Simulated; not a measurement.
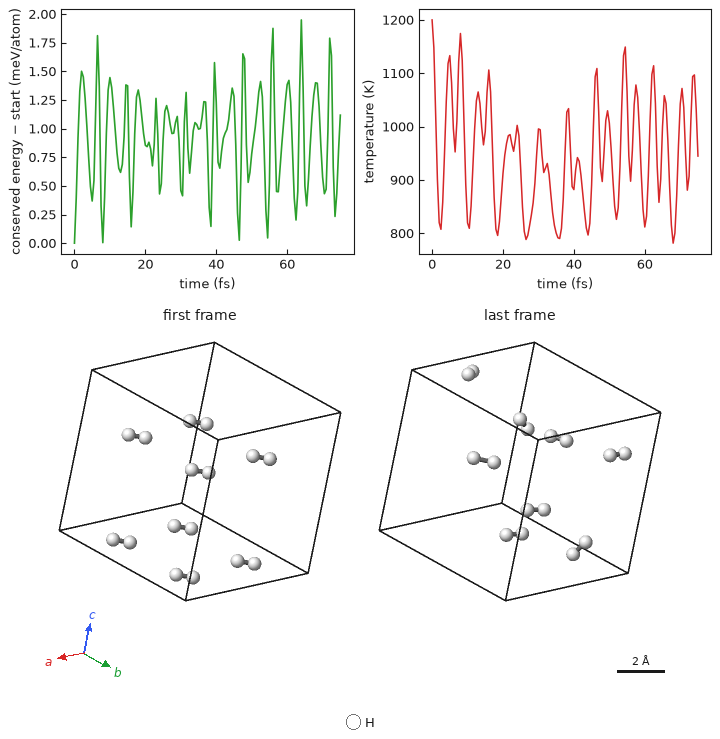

First-principles dynamics of a 16-atom cell of H (set up in Cmcm), 75 fs long. Style: ball-and-stick. Shown: the simulation cell, from a free direction.

Level of theory: DFT PBE, scalar-relativistic, plane waves, PAW. Settings: plane-wave cutoff 420 eV; k-point mesh 2 × 2 × 2; Fermi-Dirac smearing 0.103 eV; volume 1.04 times that of the reference cell; Nosé-Hoover thermostat (NVT); set temperature 1200 K; time step 0.5 fs.

Check the integration.

Answer. The conserved quantity stays between 0 and 1.9 meV per atom of its start. A straight-line fit has a slope that amounts to +0.028 meV per atom over 75 fs (under 0.1 % of the mean kinetic energy), and the ripple about it is 3.4 % of the kinetic energy's fluctuation. With a drift under 2 % and a ripple under 7 %, the integration is accurate. The mean temperature in the second half is 957 K (standard deviation 93 K). The potential energy in the second half lies on average 38.5 meV per atom above the first frame. The mean pressure there is 1.2 GPa.

The run took of the order of 2.3 core-minutes on a shared host.
